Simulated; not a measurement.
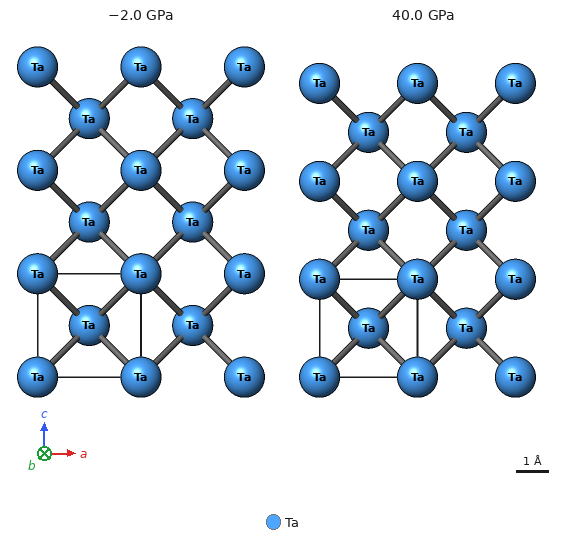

Solid Ta (set up in Im-3m), relaxed (cell and atoms) at several target pressures. The picture shows the first and the last member. A ball-and-stick model of the conventional cell (2 times the calculation's cell), repeated 2 × 1 × 3 with one cell outlined, seen along the b axis. Lengths and directions refer to the drawn axes.

Computed with an electronic-structure code: DFT PBE, scalar-relativistic, plane waves, PAW. (plane-wave cutoff 420 eV; k-point mesh 18 × 18 × 18; occupations gaussian; smearing width 0.1 eV; no spin polarisation; cell and atoms relaxed; force threshold 0.008 eV/Å)

```
pressure (GPa)  volume (Å³/atom)  a (Å)
          −2.0            18.476  3.331
           0.0            18.282  3.319
           2.0            18.099  3.308
           5.0            17.829  3.291
          10.0            17.433  3.267
          20.0                 ?      ?
          40.0            15.685  3.154
```

Q: One row is withheld. What does the calculation give there?

A: Murnaghan's form V = V₀(1 + B′P/B₀)^(−1/B′), with V₀ = 18.282 Å³ from the row at zero pressure, fits the other rows with B₀ = 191 GPa and B′ = 3.86 (largest miss 0.004 Å³). At 20.0 GPa it gives 18.282 × (1 + 3.86 × 20.0/191)^(−1/3.86) = 16.743 Å³ per atom. The calculation gives 16.752 Å³/atom (a = 3.224 Å). The estimate is 0.009 Å³/atom too low. From the first member to the last: Ta–Ta 3.331 → 3.154 Å, Ta–Ta 2.885 → 2.731 Å.

The whole series:

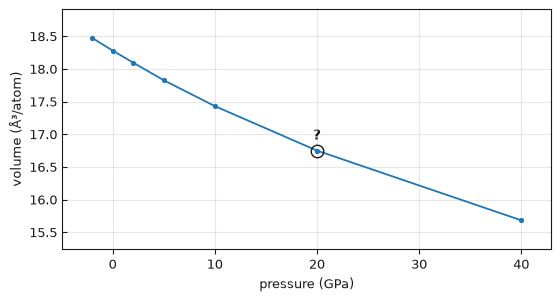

Timing: 7 of the runs behind this took 5.7 to 10 s of wall time each (median 9.4 s), on one thread of Intel Xeon 6975P-C (Granite Rapids) or Intel Xeon Platinum 8259CL (Skylake/Cascade Lake). Among them: PBE cell relaxation, 6.6 s. Launch command: `dft run input.yaml --threads 1 --pin off --max-ram 2560MiB --backend cpu --events-out ev --progress --plain --runs-dir out`. The hosts were shared, so the times are rough. The program was a development build.
